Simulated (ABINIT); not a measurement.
Run report: Ru, single-point calculation

The run: single-point calculation of Ru (P6₃/mmc, 2 atoms in the cell). Method and program: Kohn-Sham DFT of a periodic cell, PBE, JTH PAW PBE v2.0, no spin polarisation (ABINIT 10.8.3).

The structure derives from an entry of the Crystallography Open Database.

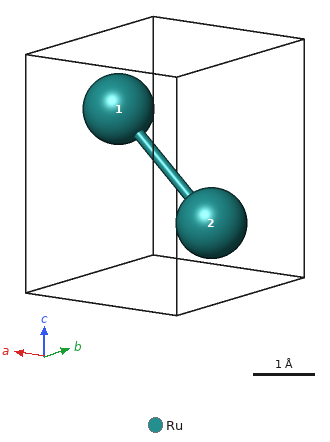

**Figure 1.** The structure as given in the input (ball-and-stick view of the cell of the calculation, seen at an oblique angle; atoms are numbered from 1 in the order of the input). Near neighbours in the crystal (not all of them lie inside the picture): Ru has 12 Ru at 2.65 to 2.71 Å.

### Summary

| quantity | value |
| --- | --- |
| outcome | converged |
| space group (tolerance 0.01 Å) | P6₃/mmc (194) |
| electrons treated | 32 |
| free energy | −5207.8704 eV |
| Fermi energy | 14.341 eV |
| gap on the k-point mesh | none (metallic) |
| pressure | 4.24 GPa |
| largest force (length of the vector) | under 0.001 eV/Å |
| hardware | 1 thread of Arm Neoverse V1, 24 GiB of memory available, shared host |
| wall time | 20 s |
| peak memory | 0.11 GiB |

### Input
```
pp_dirpath "./"
pseudos "Ru.GGA_PBE-JTH.xml"

acell 5.113220948 5.1132209481 8.091618293
rprim
     1.0000000000     0.0000000000     0.0000000000
    -0.5000000000     0.8660254038     0.0000000000
     0.0000000000     0.0000000000     1.0000000000
ntypat 1
znucl 44
natom 2
typat 1 1
xred
     0.6666666667     0.3333333333     0.7500000000
     0.3333333333     0.6666666667     0.2500000000

ecut 408.170794 eV
pawecutdg 30.0

kptopt 1
ngkpt 11 11 6
nshiftk 1
shiftk 0.0 0.0 0.0

ixc 11

nband 20
occopt 3
tsmear 0.00183747

nstep 100
tolvrs 1.0e-9

iomode 3
prtwf 0
prteig 0
prtebands 0
prtden 1
prtvha 1
prtvclmb 1
prtpot 1
```

Launch command:
```bash
abinit run.abi > log 2>&1
```

### The program's output
```
.Version 10.8.3 of ABINIT
 Symmetries : space group P6_3/m m c (#194); Bravais hP (primitive hexag.)
================================================================================
 Values of the parameters that define the memory need of the present run
     intxc =       0    ionmov =       0      iscf =      17    lmnmax =      18
     lnmax =       6     mgfft =      30  mpssoang =       3    mqgrid =    3001
     natom =       2  nloc_mem =       2    nspden =       1   nspinor =       1
    nsppol =       1      nsym =      24    n1xccc =       1    ntypat =       1
    occopt =       3   xclevel =       2
       mpw =         523          nfft =        9720          nkpt =          64
 PAW method is used; the additional fine FFT grid is defined by:
   mgfftf=        40    nfftf =     29160
================================================================================
================================================================================

--------------------------------------------------------------------------------
------------- Echo of variables that govern the present computation ------------
--------------------------------------------------------------------------------
 -outvars: echo values of preprocessed input variables --------
            acell      5.1132209480E+00  5.1132209481E+00  8.0916182930E+00 Bohr
              amu      1.01070000E+02
             ecut      1.50000000E+01 Hartree
                       outvar_i_n : Printing only first  50 k-points.
              ixc          11
                       outvar_i_n : Printing only first  50 k-points.
         kptrlatt       11    0    0      0   11    0      0    0    6
          kptrlen      4.85497098E+01
            natom           2
            nband          20
            ngfft          18      18      30
          ngfftdg          27      27      40
             nkpt          64
            nstep         100
             nsym          24
           ntypat           1
                       prtocc : prtvol=0, do not print more k-points.
           occopt           3
        pawecutdg      3.00000000E+01 Hartree
         pawxcdev           0
        prtebands           0
           prteig           0
           prtpot           1
         prtvclmb           1
           prtvha           1
            prtwf           0
            rprim      1.0000000000E+00  0.0000000000E+00  0.0000000000E+00
                      -5.0000000000E-01  8.6602540380E-01  0.0000000000E+00
                       0.0000000000E+00  0.0000000000E+00  1.0000000000E+00
          spgroup         194
           tolvrs      1.00000000E-09
           tsmear      1.83747000E-03 Hartree
            typat      1  1
           useylm           1
                       outvars : Printing only first  50 k-points.
           xangst      1.3528999991E+00  7.8109717868E-01  3.2114249978E+00
                      -1.7639239780E-11  1.5621943574E+00  1.0704749993E+00
            xcart      2.5566104740E+00  1.4760597454E+00  6.0687137197E+00
                      -3.3333332253E-11  2.9521194909E+00  2.0229045732E+00
             xred      6.6666666667E-01  3.3333333333E-01  7.5000000000E-01
                       3.3333333333E-01  6.6666666667E-01  2.5000000000E-01
            znucl       44.00000

================================================================================

 chkinp: Checking input parameters for consistency.

================================================================================
== DATASET  1 ==================================================================

--- !DatasetInfo
iteration_state: {dtset: 1, }
dimensions: {natom: 2, nkpt: 64, mband: 20, nsppol: 1, nspinor: 1, nspden: 1, mpw: 523, }
cutoff_energies: {ecut:  15.0, pawecutdg:  30.0, }
electrons: {nelect:   3.20000000E+01, charge:   0.00000000E+00, occopt:   3.00000000E+00, tsmear:   1.83747000E-03, }
meta: {optdriver: 0, ionmov: 0, optcell: 0, iscf: 17, paral_kgb: 0, }
...

 Exchange-correlation functional for the present dataset will be:
  GGA: Perdew-Burke-Ernzerhof functional - ixc=11
  J.P.Perdew, K.Burke, M.Ernzerhof, PRL 77, 3865 (1996)

 Real(R)+Recip(G) space primitive vectors, cartesian coordinates (Bohr,Bohr^-1):
 R(1)=  5.1132209  0.0000000  0.0000000  G(1)=  0.1955714  0.1129132  0.0000000
 R(2)= -2.5566105  4.4281792  0.0000000  G(2)=  0.0000000  0.2258265  0.0000000
 R(3)=  0.0000000  0.0000000  8.0916183  G(3)=  0.0000000  0.0000000  0.1235847
 Unit cell volume ucvol=  1.8321252E+02 bohr^3
 Angles (23,13,12)=  9.00000000E+01  9.00000000E+01  1.20000000E+02 degrees

 Coarse grid specifications (used for wave-functions):

 getcut: wavevector=  0.0000  0.0000  0.0000  ngfft=  18  18  30
         ecut(hartree)=     15.000   => boxcut(ratio)=   2.02329

 Fine grid specifications (used for densities):

 getcut: wavevector=  0.0000  0.0000  0.0000  ngfft=  27  27  40
         ecut(hartree)=     30.000   => boxcut(ratio)=   2.00493

--- Pseudopotential description ------------------------------------------------
- pspini: atom type   1  psp file is ./Ru.GGA_PBE-JTH.xml
 Pseudopotential format is: paw10
 basis_size (lnmax)=  6 (lmn_size= 18), orbitals=   0   0   1   1   2   2
 Spheres core radius: rc_sph= 2.21046734
 Shapefunction is SIN type: shapef(r)=[sin(pi*r/rshp)/(pi*r/rshp)]**2
 Radius for shape functions =  2.00219127
 Compensation charge density is not taken into account in XC energy/potential

   2.05817936E+03                                ecore*ucvol(ha*bohr**3)
--------------------------------------------------------------------------------

================================================================================

--- !BeginCycle
iteration_state: {dtset: 1, }
solver: {iscf: 17, nstep: 100, nline: 4, wfoptalg: 10, }
tolerances: {tolvrs: 1.00E-09, }
...

     iter   Etot(hartree)      deltaE(h)  residm     nres2
 ETOT  1  -190.00891534880    -1.900E+02 7.268E+00 5.232E+00
 ETOT  2  -191.39387282425    -1.385E+00 1.518E-01 1.719E+00
 ETOT  3  -191.38601346707     7.859E-03 2.524E-02 2.087E-01
 ETOT  4  -191.38563515430     3.783E-04 8.848E-03 5.691E-03
 ETOT  5  -191.38571568262    -8.053E-05 2.693E-03 2.046E-03
 ETOT  6  -191.38570641132     9.271E-06 3.195E-03 5.116E-05
 ETOT  7  -191.38570696090    -5.496E-07 5.681E-04 4.945E-06
 ETOT  8  -191.38570695072     1.018E-08 5.136E-04 3.968E-07
 ETOT  9  -191.38570694891     1.811E-09 1.335E-04 1.108E-09
 ETOT 10  -191.38570694899    -8.279E-11 7.644E-05 4.268E-10

 At SCF step   10       nres2   =  4.27E-10 < tolvrs=  1.00E-09 =>converged.

 Cartesian components of stress tensor (hartree/bohr^3)
  sigma(1 1)= -1.42063001E-04  sigma(3 2)=  0.00000000E+00
  sigma(2 2)= -1.42063006E-04  sigma(3 1)=  0.00000000E+00
  sigma(3 3)= -1.48689739E-04  sigma(2 1)=  6.90717846E-13

--- !ResultsGS
iteration_state: {dtset: 1, }
comment   : Summary of ground state results
lattice_vectors:
- [  5.1132209,   0.0000000,   0.0000000, ]
- [ -2.5566105,   4.4281792,   0.0000000, ]
- [  0.0000000,   0.0000000,   8.0916183, ]
lattice_lengths: [   5.11322,    5.11322,    8.09162, ]
lattice_angles: [ 90.000,  90.000, 120.000, ] # degrees, (23, 13, 12)
lattice_volume:   1.8321252E+02
convergence: {deltae: -8.279E-11, res2:  4.268E-10, residm:  7.644E-05, diffor: null, }
etotal    :  -1.91385707E+02
entropy   :   0.00000000E+00
fermie    :   5.27018707E-01
cartesian_stress_tensor: # hartree/bohr^3
- [ -1.42063001E-04,   6.90717846E-13,   0.00000000E+00, ]
- [  6.90717846E-13,  -1.42063006E-04,   0.00000000E+00, ]
- [  0.00000000E+00,   0.00000000E+00,  -1.48689739E-04, ]
pressure_GPa:   4.2446E+00
xred      :
- [  6.6667E-01,   3.3333E-01,   7.5000E-01, Ru]
- [  3.3333E-01,   6.6667E-01,   2.5000E-01, Ru]
cartesian_forces: # hartree/bohr
- [  0.00000000E+00,   0.00000000E+00,  -0.00000000E+00, ]
- [  0.00000000E+00,   0.00000000E+00,  -0.00000000E+00, ]
force_length_stats: {min:   0.00000000E+00, max:   0.00000000E+00, mean:   0.00000000E+00, }
...

 Integrated electronic density in atomic spheres:
 ------------------------------------------------
 Atom  Sphere_radius  Integrated_density
    1        2.21047         13.73249469
    2        2.21047         13.73249469

================================================================================

 ----iterations are completed or convergence reached----

 Mean square residual over all n,k,spin=   17.034E-08; max=  76.439E-06
 reduced coordinates (array xred) for    2 atoms
       0.666666666667      0.333333333333      0.750000000000
       0.333333333333      0.666666666667      0.250000000000
 rms dE/dt=  3.1092E-28; max dE/dt=  0.0000E+00; dE/dt below (all hartree)
    1      -0.000000000000      0.000000000000      0.000000000000
    2      -0.000000000000      0.000000000000      0.000000000000

 cartesian coordinates (angstrom) at end:
    1      1.35289999907007     0.78109717868415     3.21142499780741
    2     -0.00000000001764     1.56219435736831     1.07047499926914

 cartesian forces (hartree/bohr) at end:
    1      0.00000000000000     0.00000000000000    -0.00000000000000
    2      0.00000000000000     0.00000000000000    -0.00000000000000
 frms,max,avg= 0.0000000E+00 0.0000000E+00   0.000E+00  0.000E+00  0.000E+00 h/b

 cartesian forces (eV/Angstrom) at end:
    1      0.00000000000000     0.00000000000000    -0.00000000000000
    2      0.00000000000000     0.00000000000000    -0.00000000000000
 frms,max,avg= 0.0000000E+00 0.0000000E+00   0.000E+00  0.000E+00  0.000E+00 e/A
 length scales=  5.113220948000  5.113220948100  8.091618293000 bohr
              =  2.705799998158  2.705799998211  4.281899997077 angstroms
 Fermi (or HOMO) energy (hartree) =   0.52702   Average Vxc (hartree)=  -0.48724
 Eigenvalues (hartree) for nkpt=  64  k points:
 kpt#   1, nband= 20, wtk=  0.00138, kpt=  0.0000  0.0000  0.0000 (reduced coord)
  -2.15855   -2.15102   -1.07424   -1.03991   -1.03991   -1.03364   -1.03364   -1.03212
   0.23523    0.30081    0.43382    0.43382    0.44029    0.45895    0.45895    0.47825
   0.47825    0.57268    0.57268    0.57949
      occupation numbers for kpt#   1
   2.00000    2.00000    2.00000    2.00000    2.00000    2.00000    2.00000    2.00000
   2.00000    2.00000    2.00000    2.00000    2.00000    2.00000    2.00000    2.00000
   2.00000    0.00000    0.00000    0.00000
 prteigrs : prtvol=0 or 1, do not print more k-points.

--- !EnergyTerms
iteration_state     : {dtset: 1, }
comment             : Components of total free energy in Hartree
kinetic             :  2.30163898961183E+01
hartree             :  2.75587021977187E+01
xc                  : -7.79924591421054E+00
Ewald energy        : -1.63992206441666E+02
psp_core            :  1.12338360296150E+01
local_psp           : -9.45050510371667E+01
PAW spherical_terms :  1.31024497177066E+01
internal            : -1.91385125551884E+02
'-kT*entropy'       : -6.14300837560373E-04
total_energy        : -1.91385739852722E+02
total_energy_eV     : -5.20787128910525E+03
...

--- !EnergyTermsDC
iteration_state     : {dtset: 1, }
comment             : '"Double-counting" decomposition of free energy'
band_energy         : -1.46261982614908E+01
Ewald energy        : -1.63992206441666E+02
psp_core            :  1.12338360296150E+01
xc_dc               : -2.51810064430752E+01
PAW spherical_terms :  1.18048246846143E+00
internal            : -1.91385092648155E+02
'-kT*entropy'       : -6.14300837560373E-04
total_energy_dc     : -1.91385706948993E+02
total_energy_dc_eV  : -5.20787039374917E+03
...

--- !EnergyTermsWithPAWCore
iteration_state     : {dtset: 1, }
comment             : 'Components of total free energy, including PAW core contributions'
Total energy        : -9.06218101482761E+03
Total energy DC     : -9.06218098192388E+03
Total energy (eV)   : -2.46594507825470E+05
Total energy DC (eV): -2.46594506930114E+05
...

 Cartesian components of stress tensor (hartree/bohr^3)
  sigma(1 1)= -1.42063001E-04  sigma(3 2)=  0.00000000E+00
  sigma(2 2)= -1.42063006E-04  sigma(3 1)=  0.00000000E+00
  sigma(3 3)= -1.48689739E-04  sigma(2 1)=  6.90717846E-13

-Cartesian components of stress tensor (GPa)         [Pressure=  4.2446E+00 GPa]
- sigma(1 1)= -4.17963779E+00  sigma(3 2)=  0.00000000E+00
- sigma(2 2)= -4.17963793E+00  sigma(3 1)=  0.00000000E+00
- sigma(3 3)= -4.37460314E+00  sigma(2 1)=  2.03216206E-08

== END DATASET(S) ==============================================================
================================================================================

 -outvars: echo values of variables after computation  --------
            acell      5.1132209480E+00  5.1132209481E+00  8.0916182930E+00 Bohr
           etotal     -1.9138570695E+02
            fcart      0.0000000000E+00  0.0000000000E+00 -0.0000000000E+00
                       0.0000000000E+00  0.0000000000E+00 -0.0000000000E+00
            rprim      1.0000000000E+00  0.0000000000E+00  0.0000000000E+00
                      -5.0000000000E-01  8.6602540380E-01  0.0000000000E+00
                       0.0000000000E+00  0.0000000000E+00  1.0000000000E+00
           strten     -1.4206300114E-04 -1.4206300573E-04 -1.4868973850E-04
                       0.0000000000E+00  0.0000000000E+00  6.9071784620E-13
           xangst      1.3528999991E+00  7.8109717868E-01  3.2114249978E+00
                      -1.7639239780E-11  1.5621943574E+00  1.0704749993E+00
             xred      6.6666666667E-01  3.3333333333E-01  7.5000000000E-01
                       3.3333333333E-01  6.6666666667E-01  2.5000000000E-01
 Calculation completed.
```
